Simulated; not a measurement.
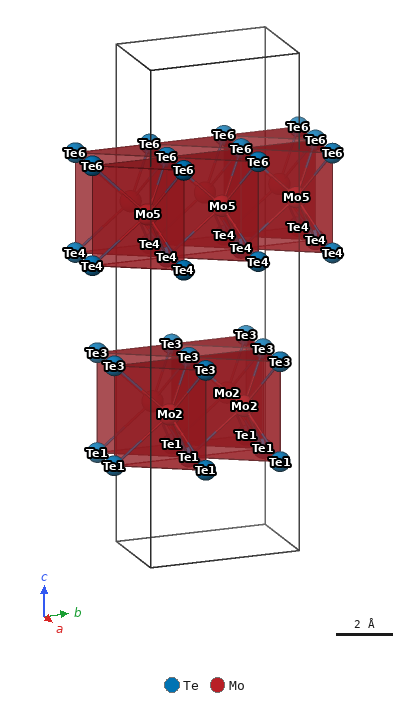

Fig. 1: The structure (polyhedral view of the 2 × 2 repeat of the cell, with the vacuum cut short, seen slightly off an axis; polyhedra are completed across the faces of the cell; atoms are numbered from 1 in the order of the input).

**MoTe2: a failed or faulty run and its cure**

System: MoTe2 (slab, 6 atoms in the cell).
Method of the first run: DFT, PBE, dispersion d3bj, plane waves, PAW, PAW set soft_1, no spin polarisation.

The structure derives from an entry of the Crystallography Open Database. Some settings of this run were made unusual or wrong on purpose. Text and figures count atoms from 1; the logs count them from 0 in places.

Input file, the first run:
```yaml
crystal:
  lattice:
    - [3.5038816881, 0.0, 0.0]
    - [-1.751940844, 3.0344505538, 0.0]
    - [0.0, 0.0, 24.7677198395]
  atoms:
    - { symbol: Te, position: [0.3333333333, 0.6666666667, 0.1816881017] }
    - { symbol: Mo, position: [0.6666666667, 0.3333333333, 0.2550468917] }
    - { symbol: Te, position: [0.3333333333, 0.6666666667, 0.3284056818] }
    - { symbol: Te, position: [0.5, 1.3333333333, 0.4830424438] }
    - { symbol: Mo, position: [0.8333333333, 1.0, 0.5564012339] }
    - { symbol: Te, position: [0.5, 1.3333333333, 0.629760024] }
basis:
  ecutwfc: 420
kpoints:
  mp_grid: { grid: [1, 1, 1] }
hamiltonian:
  xc: pbe
  pseudopotentials: { kind: paw, paw: { folder: soft_1 } }
  dispersion: d3bj
scf:
  occupations: { method: gaussian, width: 0.05 }
  max_iter: 60
output:
  forces: true
  eigenvalues: true
efield:
  axis: 3
  dipole_correction: true
  ramp_width: 0.04
```

Launched with:
```bash
dft run input.yaml --threads 2 --pin off --max-ram 6144MiB --backend cpu --events-out ev --progress --plain --runs-dir out
```

Hardware: 2 threads of Arm Neoverse V2, 24 GiB of memory available, shared host.

Output, shortened to warnings, some set-up lines, iterations and results (the first run):
```
Basis set: ecut = 420 eV, 5141 PW (Γ), exchange–correlation on 48×48×360 points (8 copies of the dense FFT grid, shifted against one another)
Symmetry: 1 space group operations
k-points: 1
Initial density: superposition of atomic densities (neutral atoms: chi_scale 0, normalization atom)
[...]
SCF iter   1: F=—  HF=-37825.092531 eV  |F-HF|=—  |Δ(HF+E_count)|=         —  Δρ=6.76e-2  dr2=5.06e1  ethr=3.10e-3  p=-0.000 e·Å  D=-1.84e-8 V/Å  ΔV_dip=0.00 eV  …
SCF iter   2: F=—  HF=-37824.532048 eV  |F-HF|=—  |Δ(HF+E_count)|=   5.60e-1  Δρ=8.79e-2  dr2=5.64e1  ethr=3.10e-3  p=-0.000 e·Å  D=-6.44e-5 V/Å  ΔV_dip=0.00 eV  …
SCF iter   3: F=—  HF=-37819.286997 eV  |F-HF|=—  |Δ(HF+E_count)|=    5.25e0  Δρ=2.51e-2  dr2=2.07e0  ethr=3.10e-3  p=-0.000 e·Å  D=-3.75e-5 V/Å  ΔV_dip=0.00 eV  …
SCF iter   4: F=—  HF=-37819.029733 eV  |F-HF|=—  |Δ(HF+E_count)|=   2.57e-1  Δρ=1.07e-2  dr2=3.00e0  ethr=2.25e-3  p=0.000 e·Å  D=1.21e-4 V/Å  ΔV_dip=-0.00 eV  …
SCF iter   5: F=—  HF=-37818.989907 eV  |F-HF|=—  |Δ(HF+E_count)|=   3.98e-2  Δρ=8.69e-3  dr2=4.91e-1  ethr=2.25e-3  p=-0.000 e·Å  D=-8.90e-5 V/Å  ΔV_dip=0.00 eV  …
[... 7 lines ...]
SCF iter  13: F=—  HF=-37818.889503 eV  |F-HF|=—  |Δ(HF+E_count)|=   4.19e-6  Δρ=1.85e-5  dr2=2.70e-6  ethr=2.56e-8  p=0.000 e·Å  D=5.05e-5 V/Å  ΔV_dip=-0.00 eV  …
SCF iter  14: F=—  HF=-37818.889504 eV  |F-HF|=—  |Δ(HF+E_count)|=   3.57e-7  Δρ=7.13e-6  dr2=1.16e-6  ethr=2.93e-9  p=0.000 e·Å  D=1.58e-6 V/Å  ΔV_dip=-0.00 eV  …
SCF iter  15: F=—  HF=-37818.889504 eV  |F-HF|=—  |Δ(HF+E_count)|=   3.22e-9  Δρ=4.35e-6  dr2=3.19e-7  ethr=1.26e-9  p=-0.000 e·Å  D=-1.28e-6 V/Å  ΔV_dip=0.00 eV  …
SCF iter  16: F=-37818.889504 eV  HF=-37818.889504 eV  |F-HF|=8.61e-9  |Δ(HF+E_count)|=   4.37e-9  Δρ=1.50e-6  dr2=2.10e-8  ethr=1.09e-10  p=0.000 e·Å  D=6.10e-7 V/Å  …
SCF 1 converged in 16 iterations: F = -37818.889504 eV  dr2 = 2.10e-8
SCF converged after 16 iterations
Free energy (F): -37818.889504 eV
Harris-Foulkes:  -37818.889504 eV  (|F-HF|=8.61e-9)
Internal energy: -37818.889504 eV  (E = F + TS)
E sigma→0 (E₀):  -37818.889504 eV
Fermi energy:    6.432246 eV
Dipole field:    D = -0.000007 V/Å  (p = -0.000011 e·Å, saw-weighted, corrected)
Work function:   Φ+ = 4.3037 eV   Φ− = 4.3035 eV
Levels:          The Fermi level and band energies are counted from a zero that moves with the ramp; work functions are not
--- Per-component energies (eV) ---
  E_band       = -1828.514272
  E_kinetic    = 1558.990667
  E_local      = -65310.521873  (includes V_loc(G=0)·N_el)
  E_nonlocal   = 582.948489
  E_hartree    = 32064.091081
  E_xc         = -836.942298
  E_vxc        = -841.623100  (∫ρ·V_xc dr)
  E_paw        = -25135.186600  (= ΣΔE_a)
  E_vpaw       = -1946.508473  (= ΣTr[D̂ρ^β])
  E_aug_tail   = 0.000471  (compensation charges beyond the density's cutoff)
  E_efield     = 0.000000  (sawtooth field / dipole correction)
  E_vefield    = 0.000000  (∫n·V_field dr)
  E_ewald      = 19260.451117
  E_disp       = -2.720557  (pairwise vdW)
  E_smearing   = -0.000000  (= −TS)
  E_closure    = 0.000000  (closes the sum)
  Σ components = -37818.889504   (vs F -37818.889504, Δ=0.00e0)
--- Forces (eV/Å), atoms counted from 1 ---
  atom   1  Te     0.00122415    -0.00067521     2.62802951
  atom   2  Mo    -0.00048804    -0.00043893    -0.14470415
  atom   3  Te    -0.01840510     0.01183309    -3.36117756
  atom   4  Te     0.02035914    -0.01143893     3.35936948
  atom   5  Mo    -0.00153663     0.00000835     0.14714659
  atom   6  Te    -0.00115364     0.00071163    -2.62867030
  max |Σ_I F_I| component: 6.42e-6 eV/Å
```

### What should be changed in this input?

This input holds a deliberate fault: one k-point for a small cell (`kpoints.mp_grid.grid`). One point cannot sample the zone of a small cell. The run converged all the same; its numbers are those of the faulty input and shouldn't be used.

A run of the same system that converges differs from this input as follows (lines with − go, lines with + come):
```diff
-  mp_grid: { grid: [1, 1, 1] }
+  mp_grid: { grid: [9, 9, 1] }
-  max_iter: 60
```

Output, shortened to warnings, some set-up lines, iterations and results (the second run):
```
Basis set: ecut = 420 eV, 5141 PW (Γ), exchange–correlation on 48×48×360 points (8 copies of the dense FFT grid, shifted against one another)
Symmetry: 1 space group operations
k-points: 41 of 81 (time reversal used)
Initial density: superposition of atomic densities (neutral atoms: chi_scale 0, normalization atom)
[...]
SCF iter   1: F=—  HF=-37837.864820 eV  |F-HF|=—  |Δ(HF+E_count)|=         —  Δρ=3.69e-2  dr2=4.85e0  ethr=3.10e-3  p=-0.000 e·Å  D=-1.84e-8 V/Å  ΔV_dip=0.00 eV  …
SCF iter   2: F=—  HF=-37836.978333 eV  |F-HF|=—  |Δ(HF+E_count)|=   8.86e-1  Δρ=1.64e-2  dr2=2.93e0  ethr=3.10e-3  p=-0.000 e·Å  D=-3.43e-4 V/Å  ΔV_dip=0.01 eV  …
SCF iter   3: F=—  HF=-37836.684230 eV  |F-HF|=—  |Δ(HF+E_count)|=   2.94e-1  Δρ=1.20e-2  dr2=4.55e-1  ethr=3.10e-3  p=-0.001 e·Å  D=-3.90e-4 V/Å  ΔV_dip=0.01 eV  …
SCF iter   4: F=—  HF=-37836.609763 eV  |F-HF|=—  |Δ(HF+E_count)|=   7.45e-2  Δρ=5.08e-3  dr2=8.46e-2  ethr=4.94e-4  p=-0.001 e·Å  D=-6.43e-4 V/Å  ΔV_dip=0.02 eV  …
SCF iter   5: F=—  HF=-37836.594320 eV  |F-HF|=—  |Δ(HF+E_count)|=   1.54e-2  Δρ=9.98e-4  dr2=4.62e-3  ethr=9.19e-5  p=-0.001 e·Å  D=-6.30e-4 V/Å  ΔV_dip=0.02 eV  …
SCF iter   6: F=—  HF=-37836.594444 eV  |F-HF|=—  |Δ(HF+E_count)|=   1.24e-4  Δρ=4.28e-4  dr2=6.36e-3  ethr=5.02e-6  p=-0.002 e·Å  D=-1.12e-3 V/Å  ΔV_dip=0.03 eV  …
SCF iter   7: F=—  HF=-37836.594105 eV  |F-HF|=—  |Δ(HF+E_count)|=   3.39e-4  Δρ=1.82e-4  dr2=2.10e-4  ethr=5.02e-6  p=-0.001 e·Å  D=-8.14e-4 V/Å  ΔV_dip=0.02 eV  …
SCF iter   8: F=—  HF=-37836.594072 eV  |F-HF|=—  |Δ(HF+E_count)|=   3.27e-5  Δρ=4.52e-5  dr2=1.42e-5  ethr=2.29e-7  p=-0.001 e·Å  D=-8.76e-4 V/Å  ΔV_dip=0.02 eV  …
SCF iter   9: F=—  HF=-37836.594113 eV  |F-HF|=—  |Δ(HF+E_count)|=   4.07e-5  Δρ=3.94e-5  dr2=1.52e-5  ethr=1.55e-8  p=-0.001 e·Å  D=-6.78e-4 V/Å  ΔV_dip=0.02 eV  …
SCF iter  10: F=—  HF=-37836.594111 eV  |F-HF|=—  |Δ(HF+E_count)|=   1.37e-6  Δρ=1.44e-5  dr2=1.48e-6  ethr=1.55e-8  p=-0.001 e·Å  D=-8.36e-4 V/Å  ΔV_dip=0.02 eV  …
SCF iter  11: F=-37836.594111 eV  HF=-37836.594111 eV  |F-HF|=6.20e-8  |Δ(HF+E_count)|=   1.23e-7  Δρ=3.36e-6  dr2=8.44e-8  ethr=1.09e-10  p=-0.001 e·Å  D=-8.18e-4 V/Å  …
SCF 1 converged in 11 iterations: F = -37836.594111 eV  dr2 = 8.44e-8
SCF converged after 11 iterations
Free energy (F): -37836.594111 eV
Harris-Foulkes:  -37836.594111 eV  (|F-HF|=6.20e-8)
Internal energy: -37836.594111 eV  (E = F + TS)
E sigma→0 (E₀):  -37836.594111 eV
Fermi energy:    5.506916 eV
Dipole field:    D = -0.000610 V/Å  (p = -0.000888 e·Å, saw-weighted, corrected)
Work function:   Φ+ = 4.2532 eV   Φ− = 4.2381 eV
Levels:          The Fermi level and band energies are counted from a zero that moves with the ramp; work functions are not
--- Per-component energies (eV) ---
  E_band       = -1822.807200
  E_kinetic    = 1535.893412
  E_local      = -65313.880643  (includes V_loc(G=0)·N_el)
  E_nonlocal   = 565.180005
  E_hartree    = 32073.109586
  E_xc         = -842.085692
  E_vxc        = -847.019366  (∫ρ·V_xc dr)
  E_paw        = -25112.541804  (= ΣΔE_a)
  E_vpaw       = -1909.205783  (= ΣTr[D̂ρ^β])
  E_aug_tail   = 0.000466  (compensation charges beyond the density's cutoff)
  E_efield     = 0.000000  (sawtooth field / dipole correction)
  E_vefield    = 0.000001  (∫n·V_field dr)
  E_ewald      = 19260.451117
  E_disp       = -2.720557  (pairwise vdW)
  E_smearing   = -0.000000  (= −TS)
  E_closure    = 0.000000  (closes the sum)
  Σ components = -37836.594111   (vs F -37836.594111, Δ=0.00e0)
--- Forces (eV/Å), atoms counted from 1 ---
  atom   1  Te     0.00193538    -0.00015803     0.01428001
  atom   2  Mo    -0.00722473     0.00418272     0.01252184
  atom   3  Te    -0.02352555     0.01274780     0.09964478
  atom   4  Te     0.02086136    -0.01341031    -0.09296350
  atom   5  Mo     0.00743324    -0.00398757    -0.02466889
  atom   6  Te     0.00051791     0.00062480    -0.00885472
  max |Σ_I F_I| component: 4.05e-5 eV/Å
```

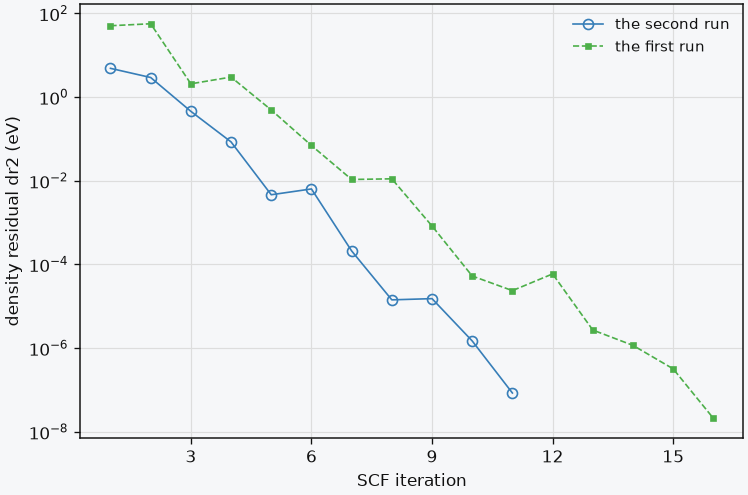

Fig. 2: Convergence of the two runs: density residual dr2 against the SCF iteration. The second run takes 11 iterations in all, and the first run takes 16.

The two runs side by side:

```csv
quantity,the first run,the second run
outcome,converged,converged
free energy per atom (eV),−6303.1483,−6306.0990
gap on the mesh (eV),2.44,1.14
work function (eV),–,4.25
largest force (eV/Å),3.361,0.103
SCF iterations,16,11
irreducible k-points,1,41
plane waves at Γ,5141,5141
wall time (shared host),1.5 s,38 s
```

The free energy of the second run is 2950.8 meV per atom lower, which comes mainly from the change of mesh; a solver setting shouldn't move a converged energy. The gap on the mesh goes from 2.44 to 1.14 eV. The largest force goes from 3.361 to 0.103 eV/Å. The SCF takes 11 iterations against 16. The irreducible k-points go from 1 to 41.
